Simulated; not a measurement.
```xyz
2
Lattice="4.0701 0.0000 0.0000 0.0000 4.0701 0.0000 0.0000 0.0000 4.0701" Properties=species:S:1:pos:R:3 pbc="T T T"
Rb    0.0000    0.0000    0.0000
Br    2.0350    2.0350    2.0350
```

Space group Pm-3m; a cell that goes back to a database of computed crystals (as listed there, or changed since), not necessarily the ambient phase.

Method: DFT, PBEsol, PAW with the program's default frozen-core files, scalar-relativistic; relaxation of cell and atoms.

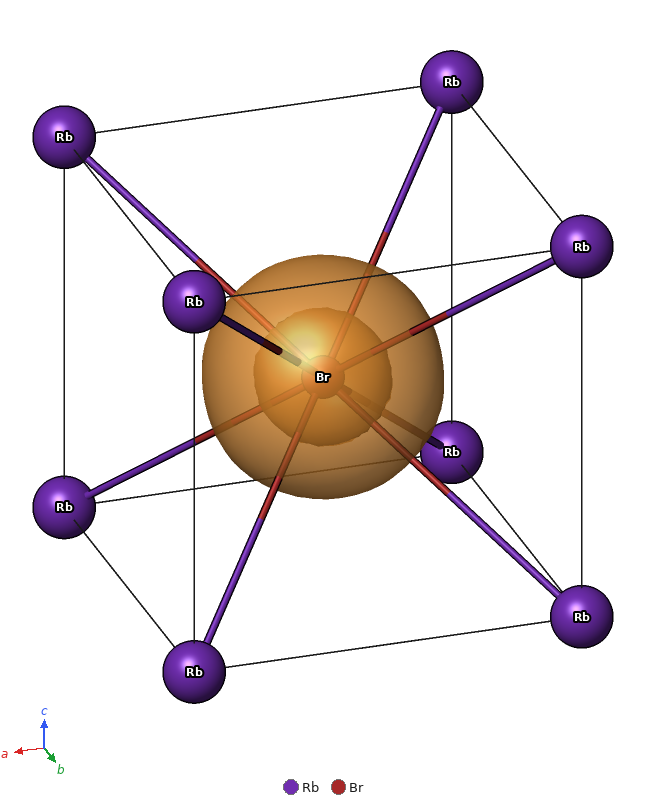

RbBr. Isosurface of the ELF at 0.8 (orange), seen at an oblique angle. Core shells and regions of very low density are left out. Sticks mark near contacts.

In a PAW calculation such maps are meaningful between the atoms, not at the nuclei.

Identify the bonds, lone pairs and shells in this picture.

The surface consists of one region wrapped around Br (its valence shell), counted in one cell of 2 atoms. Regions shared between cells count once. Profiles from the grid: Rb–Br (3.52 Å): the ELF is about 0.05 at the midpoint; a largely ionic contact.

Does the calculation make it a metal, or give it a gap?

It is gapped, with a Kohn–Sham gap of 4.0 eV on the k-point mesh, an upper bound to the gap of this method.

Cost: the PBEsol relaxation behind this (2 atoms in its input) needed 8.4 s of wall time on one thread of AMD EPYC 9R14 (Zen 4), with a peak memory of 0.43 GiB. Command: `dft run input.yaml --threads 1 --pin off --max-ram 2560MiB --backend cpu --events-out ev --progress --plain --runs-dir out`. The host was shared, and the program was a development build.
